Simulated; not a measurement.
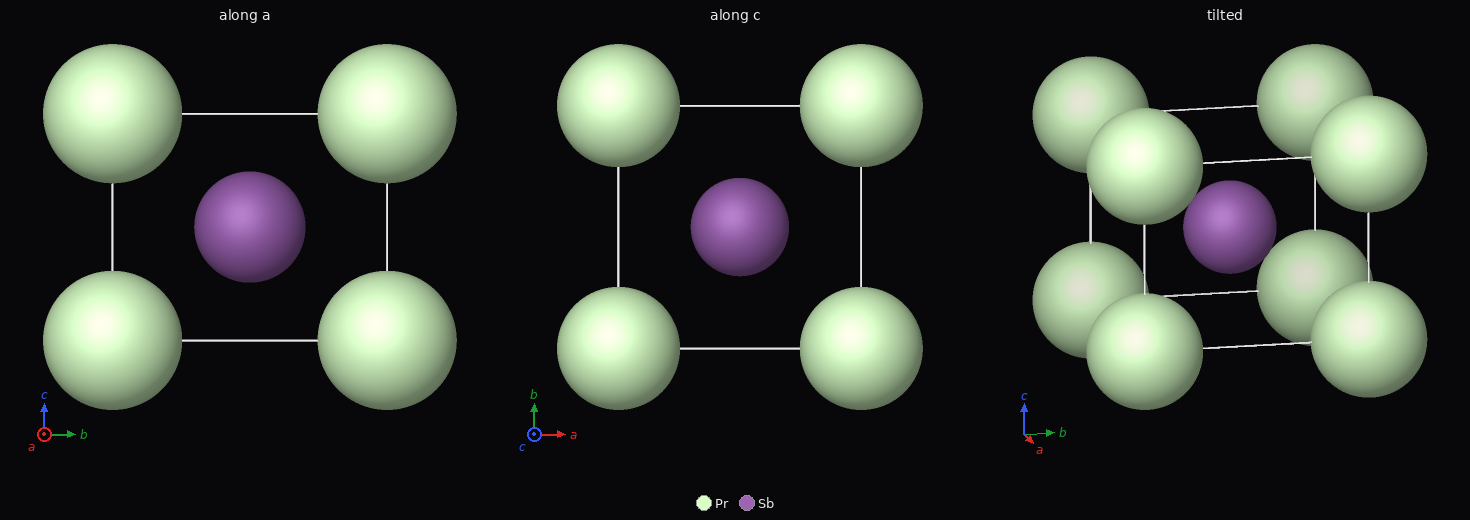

View along the a axis, along the c axis and slightly off an axis, drawn as a spheres-only model. Lines trace the edges of the conventional unit cell.

The box has a = 3.78 Å, b = 3.78 Å, c = 3.12 Å, α = 90.00°, β = 90.00°, γ = 90.00°.

**Work out the formula from the picture.**

PrSb. The cell holds 1 Pr, 1 Sb, counting shared atoms by their share.

**What is the Hermann-Mauguin symbol of the space group?**

P4/mmm (No. 123), with Pr on 1a and Sb on 1d.

Origin of the cell: a structure as deposited in the Crystallography Open Database. The cell was then strained or its atoms displaced on purpose. An electronic-structure calculation with the program was run on it.

At this level of theory the cell isn't at rest (compressed, at 22 GPa), so its distances can differ from those at equilibrium, the more so the softer the solid.

Run time: the run behind this (2 atoms in its input) took 71 s of wall time on one thread (processor not recorded). The program was a development build.
